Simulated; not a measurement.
# A point defect in SiO2: what the electrons do

Supercell: a = 10.22 Å, b = 7.96 Å, c = 9.91 Å, α = 90.00°, β = 90.00°, γ = 90.00°.

Theory: DFT PBE, scalar-relativistic, plane waves, PAW.

Core electrons are frozen (PAW), so the maps are meaningful between the atoms, not at the nuclei.

Part 1: The defect

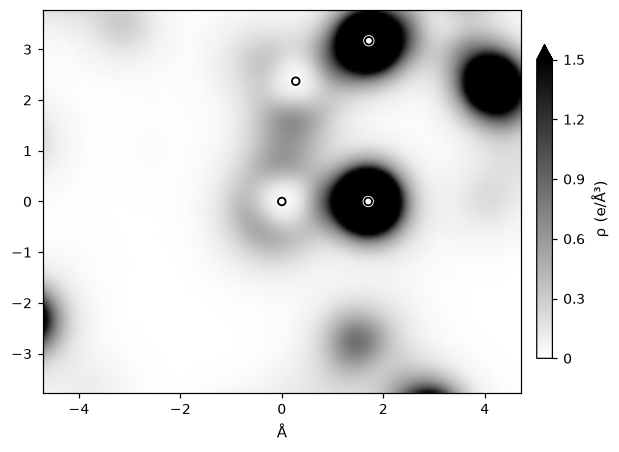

A point defect in SiO2, in a 48-site supercell (relaxed): valence pseudo-density, on a plane through the defect site (centre) and two of its neighbours; periodic copies of the defect may show near the edges. Circles mark nuclei.

Host space group Ima2; k mesh 1×2×1, Gaussian smearing of 0.05 eV; spin-polarised. The whole host distorts in the relaxation (its database cell isn't a minimum at this level), so more than the defect changes. Periodic copies of the defect are only 8.0 Å apart, so its states may overlap. The defect started at one place with small seeded moments; other sites and spin states weren't tried.

Which defect is it: interstitial Li, interstitial H or interstitial Si?

Answer. Interstitial Si: the cell holds an extra atom off the host sites. Counted by group (filled d shells left out), the cell holds 4 valence electrons more than the perfect one, and no moment.

Part 2: States near the Fermi level

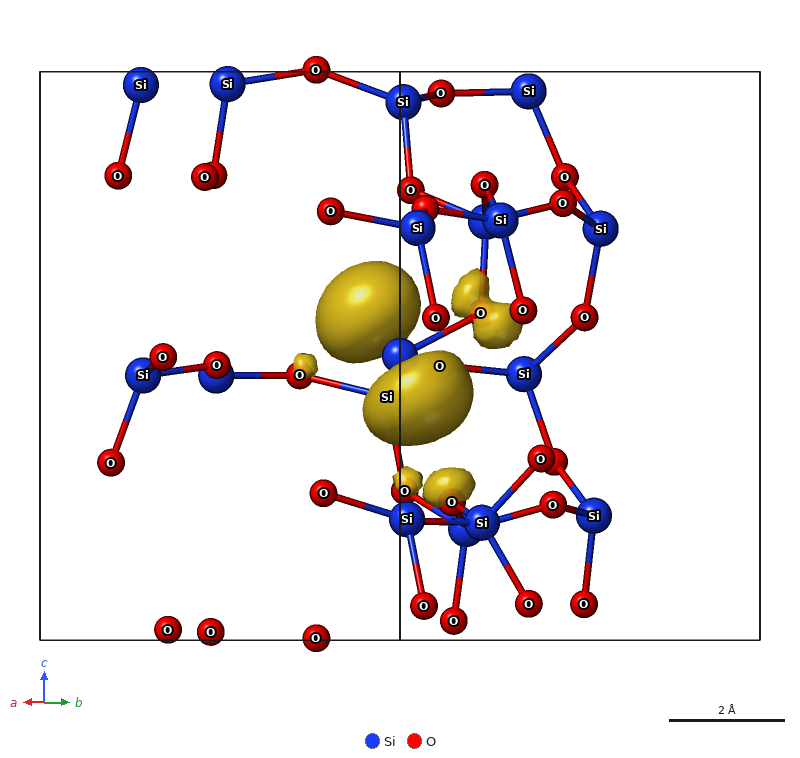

Interstitial Si in SiO2 (48-site supercell, relaxed). Density of the Kohn–Sham states between +0.87 and +0.95 eV from the Fermi level (set midway between the highest filled and lowest empty level), scaled to one electron: yellow surface at 0.03 1/Å³, in the supercell (defect at the centre) seen along [110].

Is this a localised defect state, and where does it sit?

Answer. The summed density of these states is localised: over 95 % of it stands above the even share that like atoms far from the site hold, and about 75 % lies on the two atoms within 2.0 Å of the site, out of 49. The largest shares are on the Si atom at the site (65 %), one O atom 1.7 Å from the site (10 %) and one O atom 2.8 Å from the site (10 %).
- Shares are sums over atomic cells sized by the Bader volumes.
- Projected on a minimal set of atomic orbitals, a measure other than the cells, its character is Si 3p (85 %) and O 2p (10 %).
- The window holds 2 spin-orbitals, empty.
- The perfect supercell's gap on this k mesh is 5.7 eV (semilocal functionals narrow gaps, and a coarse mesh can miss the band edges).

Part 3: Another window

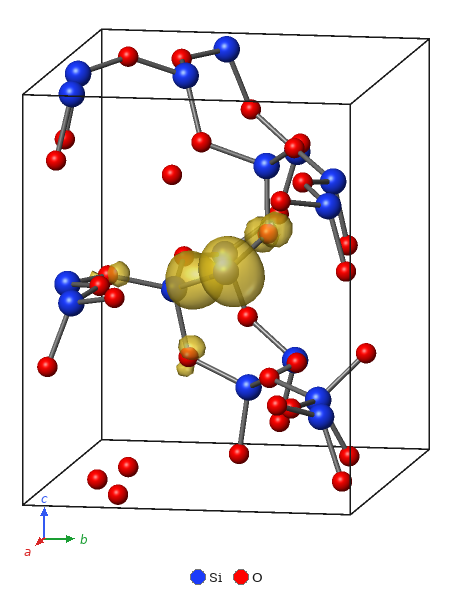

Interstitial Si in SiO2 (48-site supercell, relaxed). Density of the Kohn–Sham states between −0.95 and −0.87 eV from the Fermi level (set midway between the highest filled and lowest empty level), scaled to one electron: yellow surface at 0.06 1/Å³, in the supercell (defect at the centre) seen slightly off an axis.

Describe this state.

Answer. The summed density of these states is localised: over 95 % of it stands above the even share that like atoms far from the site hold, and about 65 % lies on the two atoms within 2.0 Å of the site, out of 49. The largest shares are on the Si atom at the site (50 %), one O atom 1.7 Å from the site (15 %), one Si atom 2.4 Å from the site (10 %) and one O atom 3.2 Å from the site (under 10 %).
- Shares are sums over atomic cells sized by the Bader volumes.
- Projected on a minimal set of atomic orbitals, a measure other than the cells, its character is Si 3p (55 %), O 2p (25 %) and Si 3s (20 %).
- The window holds 2 spin-orbitals, filled.
- The perfect supercell's gap on this k mesh is 5.7 eV (semilocal functionals narrow gaps, and a coarse mesh can miss the band edges).

Part 4: Changing the charge

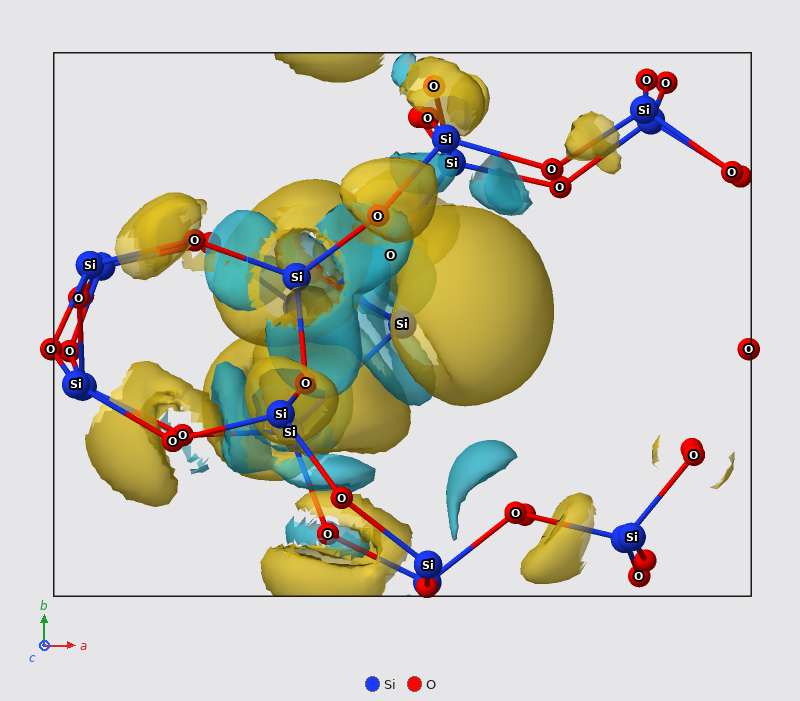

Interstitial Si in SiO2 (48-site supercell, charge +1 at the neutral defect's positions). Change of density from the neutral defect, for each electron removed, positive where density is lost: yellow surfaces at +0.006 and cyan ones at −0.006 1/Å³, in the supercell (defect at the centre) seen along the c axis (the regions close to the nuclei are left out). Cores are masked to 0.8 Å (Si) and 0.6 Å (O).

Host space group Ima2; k mesh 1×2×1, Gaussian smearing of 0.05 eV; spin-polarised; the charge is compensated by a uniform background, with no correction for the cell's size. The whole host distorts in the relaxation (its database cell isn't a minimum at this level), so more than the defect changes. The Si atom has relaxed 0.5 Å away from where it was put; distances are from its end position. Periodic copies of the defect are only 8.0 Å apart, so its states may overlap. The defect started at one place with small seeded moments; other sites and spin states weren't tried.

Where does the charge come from or go?

Answer. The map is the change of the whole density, so it holds the host's screening as well as the carrier: about 65 % of it stands above the even share that like atoms far from the site hold, and about 45 % lies on the two atoms within 2.0 Å of the site, out of 49. The largest shares are on the Si atom at the site (35 %), one O atom 1.7 Å from the site (10 %), one O atom 3.2 Å from the site (under 10 %) and one O atom 3.3 Å from the site (under 10 %). Shares are sums over atomic cells sized by the Bader volumes. The moment goes from 0.0 to 1.0 μB. The moment changes by about one μB, so the electron removed is of one spin; this alone doesn't say whether it belongs to the defect or to a host band.

Run times: 5 timed runs behind this (inputs of 48 to 49 atoms) took 6.4 s to 7.7 min of wall time each (median 2.8 min), on 4 threads of Arm Neoverse V1. Launch command: `dft run input.yaml --threads 4 --pin off --max-ram 10240MiB --backend cpu --events-out ev --progress --plain --runs-dir out`. The machines were shared with other jobs. The program was a development build.
